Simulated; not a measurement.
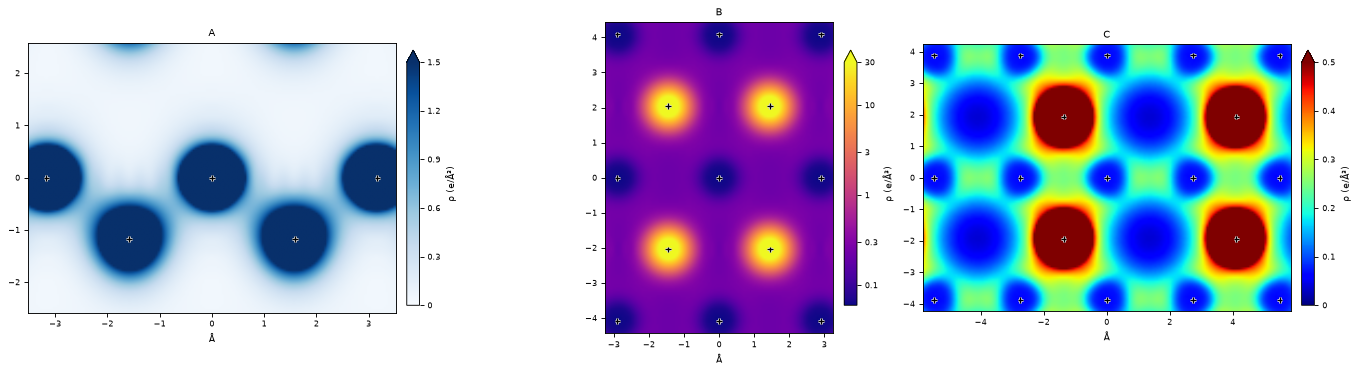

The valence pseudo-density of 3 systems, each on a plane through atoms (crosses mark nuclei in the plane).

All numbers below come from an electronic-structure code, DFT PBE, scalar-relativistic, plane waves, PAW.

System 1: Al$_{2}$Cu, the (110) plane of the conventional cell. Space group Fm-3m; a cell that goes back to a database of computed crystals (as listed there, or changed since), not necessarily the ambient phase; computed pressure about 22 GPa in this cell; computed without spin polarisation.

```xyz
12
Lattice="3.8768 3.8768 0.0000 -3.8768 3.8768 0.0000 0.0000 0.0000 5.4827" Properties=species:S:1:pos:R:3 pbc="T T T"
Al    0.0000    1.9384    1.3707
Al   -1.9384    3.8768    4.1120
Al    0.0000    5.8153    1.3707
Al    1.9384    3.8768    4.1120
Al   -1.9384    3.8768    1.3707
Al    0.0000    1.9384    4.1120
Al    1.9384    3.8768    1.3707
Al    0.0000    5.8153    4.1120
Cu   -1.9384    1.9384    0.0000
Cu    0.0000    0.0000    2.7413
Cu    1.9384    1.9384    0.0000
Cu    0.0000    3.8768    2.7413
```

System 2: AlNi, the (11̄0) plane of the standardised cell. Space group P4/mmm; a cell that goes back to a database of computed crystals (as listed there, or changed since), not necessarily the ambient phase; computed without spin polarisation.

```cif
data_structure
_symmetry_space_group_name_H-M 'P 1'
_symmetry_Int_Tables_number 1
_cell_length_a 2.8890
_cell_length_b 2.8890
_cell_length_c 2.9011
_cell_angle_alpha 90.000
_cell_angle_beta 90.000
_cell_angle_gamma 90.000
_cell_volume 24.21
loop_
_atom_site_label
_atom_site_type_symbol
_atom_site_fract_x
_atom_site_fract_y
_atom_site_fract_z
_atom_site_occupancy
Al1 Al 0.00000 0.00000 0.00000 1
Ni1 Ni 0.50000 0.50000 0.50000 1
```

System 3: AlGaN$_{2}$, the (010) plane of the conventional cell. Space group P-4m2; a cell that goes back to a database of computed crystals (as listed there, or changed since), not necessarily the ambient phase.

```
CELL_PARAMETERS angstrom
3.16827 0.00000 0.00000
0.00000 3.16827 0.00000
0.00000 0.00000 4.46314
ATOMIC_POSITIONS crystal
Al 0.50000 0.50000 0.50000
Ga 0.00000 0.00000 0.00000
N 0.50000 0.00000 0.73827
N 0.00000 0.50000 0.26173
```

> Which map belongs to which system?

Panel A is system 3, AlGaN$_{2}$: the plane holds Ga and N. Ga–N (1.97 Å): the density is about 0.71 e/Å³ at the midpoint. Panel B is system 2, AlNi: the plane holds Al and Ni. Al–Ni (2.51 Å): ρ is about 0.29 e/Å³ halfway. Panel C is system 1, Al$_{2}$Cu: the plane holds Al and Cu. Al–Cu (2.37 Å): the density is about 0.38 e/Å³ at the midpoint.

Cost: 3 timed runs behind this (PBE cell relaxation; inputs of 2 to 4 atoms) needed 9.2 to 80 s of wall time each, on one thread of various AMD EPYC, Arm Neoverse and Intel Xeon processors. Launch command of the longest: `dft run input.yaml --threads 1 --pin off --max-ram 2560MiB --backend cpu --events-out ev --progress --plain --runs-dir out`. The hosts were shared, so the times are rough. The program was a development build.
